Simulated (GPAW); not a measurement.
# Sc (P-1) in GPAW: reference runs

Reference runs on Sc: the cell as given and a disturbed copy.

Everything below comes from runs of GPAW 26.7.0. Logs are shortened: lines on timing, memory, paths and dates and some standing lists are left out, and cuts for length are marked. The log counts tension as positive stress, the text compression.

**1. The crystal as given**

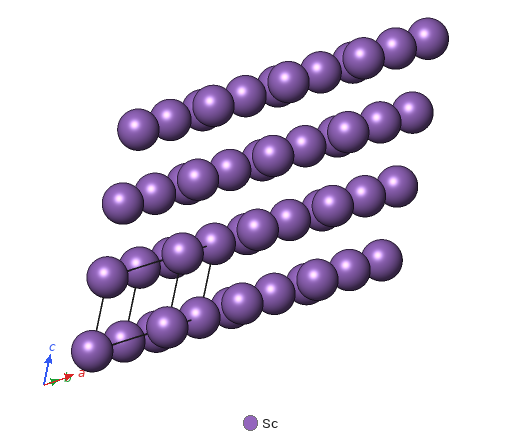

The structure, seen slightly off an axis (scandium purple).

This isn't the form of Sc at room conditions, which is hcp.

**2. Single point, PBE (cell strained at random at fixed volume)**

File run.py:

```python
from ase import Atoms
from ase.dft.bandgap import bandgap
from ase.io import write
from ase.units import GPa
from gpaw import GPAW, PW

atoms = Atoms(['Sc'],
              cell=[[3.159626, 0.000599, -0.028984],
                    [1.48278, 2.793188, 0.067354],
                    [1.504481, 0.986162, 2.774501]],
              scaled_positions=[[0.012735, -0.002434, -0.012965]],
              pbc=True)

calc = GPAW(mode=PW(600),
            xc='PBE',
            kpts={'size': (10, 10, 10), 'gamma': True},
            occupations={'name': 'fermi-dirac', 'width': 0.05},
            nbands=14,
            convergence={'density': 1e-05, 'energy': 1e-05},
            maxiter=150,
            txt='gpaw.txt')
atoms.calc = calc
energy = atoms.get_potential_energy()
forces = atoms.get_forces()
stress = atoms.get_stress()
calc.write('gs.gpw')
write('result.traj', atoms)
print(f'Energy: {energy:.6f} eV')
print('Forces (eV/A):')
print(forces.round(4))
print('Stress (GPa):', (stress / GPa).round(3))
print('Fermi level:', round(calc.get_fermi_level(), 4), 'eV')
print(f'Gap: {bandgap(calc)[0]:.4f} eV, direct: {bandgap(calc, direct=True)[0]:.4f} eV')
```

Potentials or basis: GPAW PAW data sets (gpaw-data 1.2.1), pw.

Command:

```bash
> OMP_NUM_THREADS=1 python run.py
```

gpaw.txt:

```text
__  _  _
 | _ |_)|_||  |
 |__||  | ||/\| - 26.7.0

Input parameters:
  mode=PW(ecut=600.0),
  convergence={'density': 1e-05, 'energy': 1e-05},
  kpts=MonkhorstPack(size=(10, 10, 10), gamma=True),
  maxiter=150,
  nbands=14,
  occupations=Occupations(name='fermi-dirac', width=0.05),
  xc=XC(name='PBE')

Diagonalizing LCAO Hamiltonian
Converting LCAO to pw mode

       Sc

Atoms  # Å, Bohr magnetons
|   | symbol |        x |         y |         z |    initial magnetic moments |
|---|--------|----------|-----------|-----------|-----------------------------|
| 0 |     Sc | 0.017123 | -0.019577 | -0.036504 | ( 0.0000,  0.0000,  0.0000) |

Unit cell  # Å
| periodic |        x |        y |         z |  lengths |    angles |
|----------|----------|----------|-----------|----------|-----------|
|      yes | 3.159626 | 0.000599 | -0.028984 | 3.159759 | 60.362114 |
|      yes | 1.482780 | 2.793188 |  0.067354 | 3.163080 | 63.427539 |
|      yes | 1.504481 | 0.986162 |  2.774501 | 3.306635 | 62.048131 |

Number of symmetries: 1
Symmetry operations  # r_c * U_cc + t_c -> r_c
|   | kind |            matrix            |
|---|------|------------------------------|
| 0 |  E   |  1, 0, 0,  0, 1, 0,  0, 0, 1 |

BZ-sampling:
  Number of BZ points: 1000
  Number of IBZ points: 504

  Monkhorst-Pack size: [10, 10, 10]
  Monkhorst-Pack shift: [0.05, 0.05, 0.05]

K-points  # in reciprocal-cell coordinates
|     |                                coordinates |     weight |
|-----|--------------------------------------------|------------|
|   0 | (  0.00000000,   0.00000000,   0.00000000) | 0.00100000 |
|   1 | (  0.00000000,   0.00000000,   0.10000000) | 0.00200000 |
|   2 | (  0.00000000,   0.00000000,   0.20000000) | 0.00200000 |
|   3 | (  0.00000000,   0.00000000,   0.30000000) | 0.00200000 |
|   4 | (  0.00000000,   0.00000000,   0.40000000) | 0.00200000 |
|   5 | (  0.00000000,   0.00000000,   0.50000000) | 0.00100000 |
|   6 | (  0.00000000,   0.10000000,  -0.40000000) | 0.00200000 |
|   7 | (  0.00000000,   0.10000000,  -0.30000000) | 0.00200000 |
|   8 | (  0.00000000,   0.10000000,  -0.20000000) | 0.00200000 |
|   9 | (  0.00000000,   0.10000000,  -0.10000000) | 0.00200000 |
| ... |                                            |            |
| 503 | (  0.50000000,   0.50000000,   0.50000000) | 0.00100000 |

Plane wave coefficients: 828
Cutoff: 600.0 eV

Spin-components: 1 (collinear spins)
Bands:           14
Projectors:      6
Spin-degeneracy: 2
Datatype:        complex128

Density:
  Valence electrons: 11.0
  Components: 1
  Grid points: [18 18 20]
  Charge: 0.0  # |e|

Potential:
  Grid points: [18 18 20]

species:
  Sc:
    name:    Scandium
    Z:       21.0
    valence: 11
    core:    10
    charge:  0.0  # [|e|]
    compensation charges:
      type: gauss
      rc: 0.39  # [Å]
      lmax: 2
    cutoffs:
      filter: 2.14  # [Å]
      core: 1.08  # [Å]
    projectors
    | kind |    occ | energy [eV] | rcut [Å] |
    |------|--------|-------------|----------|
    |   3s |  2.000 |     -55.031 |    1.228 |
    |   4s |  2.000 |      -4.183 |    1.228 |
    |   3p |  6.000 |     -33.625 |    1.281 |
    |   4p |  0.000 |      -1.467 |    1.281 |
    |   3d |  1.000 |      -3.233 |    1.196 |
    |    d |        |      23.979 |    1.196 |

    Using partial waves for Sc as LCAO basis

Reference energy: -20788.883120  # eV

eigensolver:
  PPCG
  Converge bands: occupied
  niter=2

density mixing:
  MSR1-Mixer
  Pratt-step length: 0.05
  Maximum mixing coefficient: 0.75
  Old densities: 10
  SVD Regularization: 0.005
  Good broyden scale: 1.0
  Trust region scale: 1.0
  Backstep threshold: 4.0
  History deletion threshold: 6.0
  Fourier metric: weight=20.0, sigma=0.015

occupation numbers:
  Fermi-Dirac:
    width: 0.0500  # eV

poisson solver:
  ecut: 4800.0  # eV

xc functional:
  name: PBE with 2 nearest neighbor stencil

convergence criteria:
- Maximum integral of absolute [dens]ity change: 1e-05 electrons / valence electron
- Maximum [total energy] change in last 3 cyles: 1e-05 eV / valence electron
- Maximum integral of absolute [eigenst]ate change: 4e-08 eV^2 / valence electron
maximum number of iterations: 150

SCF iterations
|iter     | |      energy | eigst |  dens |
|---------|-|-------------|-------|-------|
|iter:   1| |   -4.682655 | +0.17 |       |
|iter:   2| |   -4.664687 | -1.80 | -1.39 |
|iter:   3| |   -4.595633 | -1.58 | -1.43 |
|iter:   4| |   -4.598387 | -3.04 | -2.03 |
|iter:   5| |   -4.599362 | -3.82 | -2.33 |
|iter:   6| |   -4.599362 | -5.89 | -3.65 |
|iter:   7| |   -4.599363c| -6.71 | -4.13 |
|iter:   8| |   -4.599363c| -7.67c| -5.02c|

Converged in 8 steps
Energy contributions relative to reference atoms: (reference = -20788.883120)

Energy contributions:
  Kinetic:          -0.354174
  Coulomb:           0.709753
  Zero:              0.155712
  External:          0.000000
  Xc:               -5.102240
  Entropy:          -0.016826
  Spinorbit:         0.000000
  ----------------------------
  Free energy:      -4.607775
  Extrapolated:     -4.599363

dipole moment: (-0.324556, 9.947768, 7.373548)  # |e|*Ang

Fermi level: 5.792
Eigenvalues  # (at kpt = [0.000, 0.000, 0.000])
| band index |      eig [eV] | occ [0-2] |
|------------|---------------|-----------|
|          0 |       -43.635 |     2.000 |
|          1 |       -22.060 |     2.000 |
|          2 |       -22.036 |     2.000 |
|          3 |       -22.017 |     2.000 |
|          4 |         0.591 |     2.000 |
|          5 |         6.997 |     0.000 |
|          6 |         7.422 |     0.000 |
|          7 |         7.714 |     0.000 |
|          8 |         8.653 |     0.000 |
|          9 |         8.989 |     0.000 |
|         10 |        18.138 |     0.000 |
|         11 |        20.630 |     0.000 |
|         12 |        22.019 |     0.000 |
|         13 |        22.638 |     0.000 |

No gap
No difference between direct/indirect transitions

Forces  # eV/Ang
|        x |       y |        z |
|----------|---------|----------|
| -0.00000 | 0.00000 | -0.00000 |  # Sc   0

Stress tensor  # eV/Ang^3
|         x |         y |         z |
|-----------|-----------|-----------|
| -0.013292 | -0.007251 | -0.004546 |
| -0.007251 | -0.012726 |  0.004390 |
| -0.004546 |  0.004390 |  0.012256 |

# Writing to gs.gpw (mode='')
```

It took 93 s on 1 thread of Arm Neoverse V1, shared host; peak memory 0.29 GiB.

What came out:

| Item | Value |
| --- | --- |
| Free energy | -4.6078 eV |
| Pressure | 0.7 GPa |
| Band gap on the k mesh | none (metal or under the smearing width) |

Stress tensor (GPa, compression positive):
```
 2.13  1.16  0.73
 1.16  2.04 -0.70
 0.73 -0.70 -1.96
```

Levels at points of the mesh, in eV from the Fermi level:
| k point | band 4 | band 5 | band 6 | band 7 | band 8 | band 9 |
| --- | --- | --- | --- | --- | --- | --- |
| (0.00, 0.00, 0.00) | -27.81 | -5.20 | 1.20 | 1.63 | 1.92 | 2.86 |
| (0.00, 0.00, 0.50) | -27.85 | -1.90 | -0.12 | 1.37 | 1.81 | 3.71 |
| (0.00, 0.50, 0.00) | -27.88 | -1.71 | 0.44 | 1.01 | 1.89 | 3.85 |
| (0.00, 0.50, 0.50) | -27.94 | -1.57 | -0.57 | 1.54 | 3.84 | 4.10 |
| (0.50, 0.00, 0.00) | -27.87 | -1.79 | 0.16 | 1.27 | 1.79 | 3.62 |
| (0.50, 0.00, 0.50) | -27.94 | -1.51 | -0.67 | 2.17 | 3.88 | 4.03 |
| (0.50, 0.50, 0.00) | -27.96 | -1.51 | -0.65 | 2.20 | 3.74 | 4.13 |
| (0.50, 0.50, 0.50) | -27.89 | -1.68 | 0.55 | 1.13 | 1.71 | 3.79 |

**3. Single point, PBE**

run.py: that of step 2 with these lines changed.

```diff
@@ -3,10 +3,11 @@
 from ase.io import write
-from ase.units import GPa
+from ase.units import Bohr, GPa
 from gpaw import GPAW, PW
+from gpaw.elf import elf_from_dft_calculation
 
 atoms = Atoms(['Sc'],
-              cell=[[3.159626, 0.000599, -0.028984],
-                    [1.48278, 2.793188, 0.067354],
-                    [1.504481, 0.986162, 2.774501]],
-              scaled_positions=[[0.012735, -0.002434, -0.012965]],
+              cell=[[3.2019616822, 0.0, 0.0],
+                    [1.5021078373, 2.8441406042, 0.0],
+                    [1.5489936237, 0.926446803, 2.6741812389]],
+              scaled_positions=[[0.0, 0.0, 0.0]],
               pbc=True)
@@ -33 +34,6 @@
 print(f'Gap: {bandgap(calc)[0]:.4f} eV, direct: {bandgap(calc, direct=True)[0]:.4f} eV')
+
+# fields on the real-space grid
+write('density.cube', atoms, data=calc.get_pseudo_density() * Bohr**3)
+write('potential.cube', atoms, data=calc.get_electrostatic_potential())
+write('elf.cube', atoms, data=elf_from_dft_calculation(calc).data)
```

Potentials or basis: GPAW PAW data sets (gpaw-data 1.2.1), pw.

Command:

```bash
> OMP_NUM_THREADS=1 python run.py
```

gpaw.txt:

```text
__  _  _
 | _ |_)|_||  |
 |__||  | ||/\| - 26.7.0

Input parameters:
  mode=PW(ecut=600.0),
  convergence={'density': 1e-05, 'energy': 1e-05},
  kpts=MonkhorstPack(size=(10, 10, 10), gamma=True),
  maxiter=150,
  nbands=14,
  occupations=Occupations(name='fermi-dirac', width=0.05),
  xc=XC(name='PBE')

Diagonalizing LCAO Hamiltonian
Converting LCAO to pw mode

       Sc

Atoms  # Å, Bohr magnetons
|   | symbol |        x |        y |        z |    initial magnetic moments |
|---|--------|----------|----------|----------|-----------------------------|
| 0 |     Sc | 0.000000 | 0.000000 | 0.000000 | ( 0.0000,  0.0000,  0.0000) |

Unit cell  # Å
| periodic |        x |        y |        z |  lengths |    angles |
|----------|----------|----------|----------|----------|-----------|
|      yes | 3.201962 | 0.000000 | 0.000000 | 3.201962 | 61.436192 |
|      yes | 1.502108 | 2.844141 | 0.000000 | 3.216436 | 61.306993 |
|      yes | 1.548994 | 0.926447 | 2.674181 | 3.226287 | 62.159620 |

Number of symmetries: 2
Symmetry operations  # r_c * U_cc + t_c -> r_c
|   | kind |            matrix            |
[... 122 lines left out ...]
  Kinetic:          -0.366450
  Coulomb:           0.699329
  Zero:              0.155611
  External:          0.000000
  Xc:               -5.091718
  Entropy:          -0.017975
  Spinorbit:         0.000000
  ----------------------------
  Free energy:      -4.621204
  Extrapolated:     -4.612216

dipole moment: (-16.730710, -10.088592, -7.155045)  # |e|*Ang

Fermi level: 5.795
Eigenvalues  # (at kpt = [0.000, 0.000, 0.000])
| band index |      eig [eV] | occ [0-2] |
|------------|---------------|-----------|
|          0 |       -43.626 |     2.000 |
|          1 |       -22.039 |     2.000 |
|          2 |       -22.036 |     2.000 |
|          3 |       -22.019 |     2.000 |
|          4 |         0.587 |     2.000 |
|          5 |         7.246 |     0.000 |
|          6 |         7.326 |     0.000 |
|          7 |         7.614 |     0.000 |
|          8 |         8.755 |     0.000 |
|          9 |         8.858 |     0.000 |
|         10 |        18.217 |     0.000 |
|         11 |        21.264 |     0.000 |
|         12 |        21.486 |     0.000 |
|         13 |        22.344 |     0.000 |

No gap
No difference between direct/indirect transitions

Forces  # eV/Ang
|       x |       y |       z |
|---------|---------|---------|
| 0.00000 | 0.00000 | 0.00000 |  # Sc   0

Stress tensor  # eV/Ang^3
|         x |         y |         z |
|-----------|-----------|-----------|
| -0.010062 | -0.006160 | -0.003221 |
| -0.006160 | -0.001314 | -0.002633 |
| -0.003221 | -0.002633 | -0.001267 |

# Writing to gs.gpw (mode='')
```

stdout:

```text
Energy: -4.612216 eV
Forces (eV/A):
[[0. 0. 0.]]
Stress (GPa): [-1.612 -0.211 -0.203 -0.422 -0.516 -0.987]
Fermi level: 5.7946 eV
Gap: 0.0000 eV, direct: 0.0000 eV
```

Run time: 65 s. Hardware: 1 thread of Arm Neoverse V2, shared host; peak memory 0.29 GiB.

What came out:

```yaml
Free_energy: -4.6212 eV
Pressure: 0.7 GPa
Band_gap_on_the_k_mesh: none (metal or under the smearing width)
```

Levels at points of the mesh, in eV from the Fermi level:
```tsv
k point	band 3	band 4	band 5	band 6	band 7	band 8
(0.00, 0.00, 0.00)	-27.83	-27.81	-5.21	1.45	1.53	1.82
(0.00, 0.00, 0.50)	-27.88	-27.87	-1.79	0.17	1.29	1.74
(0.00, 0.50, 0.00)	-27.87	-27.87	-1.80	0.12	1.38	1.67
(0.00, 0.50, 0.50)	-27.98	-27.95	-1.54	-0.62	1.87	3.88
(0.50, 0.00, 0.00)	-27.88	-27.87	-1.78	0.18	1.36	1.67
(0.50, 0.00, 0.50)	-27.98	-27.95	-1.54	-0.62	1.88	3.88
(0.50, 0.50, 0.00)	-27.99	-27.96	-1.52	-0.65	2.09	3.88
(0.50, 0.50, 0.50)	-27.90	-27.89	-1.70	0.49	1.36	1.49
```

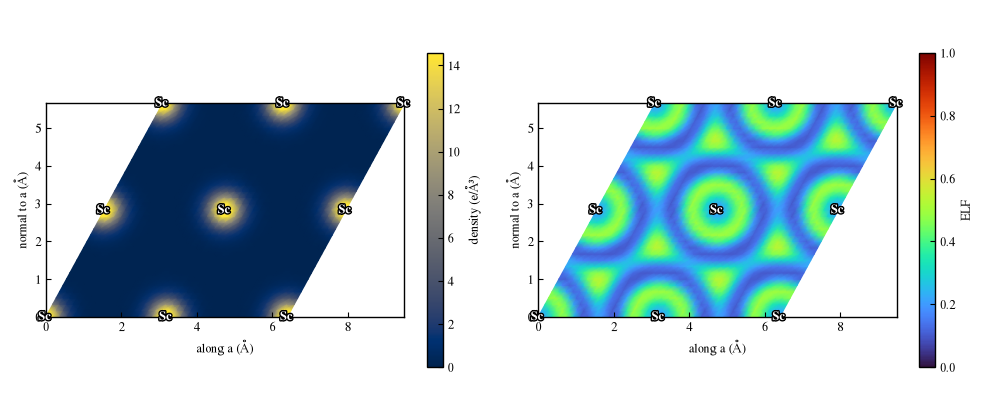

Density (left) and ELF (right) in the ac plane at y = 0.000 (fractional), which holds Sc. Only atoms in the plane are labelled; the density scale stops at 14.58 e/Å³. Both are smooth pseudo-fields of the valence electrons: close to the nuclei they are not physical.

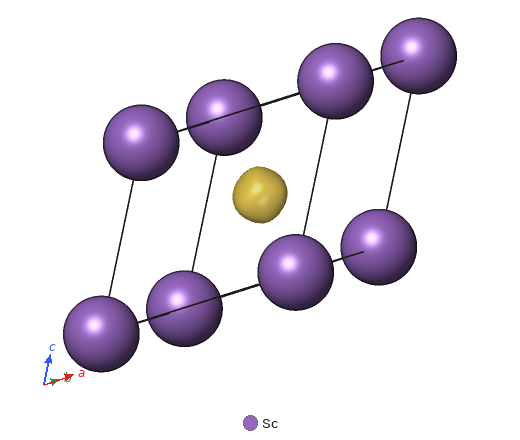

Surface of ELF = 0.70, just under the lower of the main maxima, in one cell; it is cut at the cell's faces.

The highest ELF values outside the cores: 0.76 between the atoms, 2.2 Å from Sc.
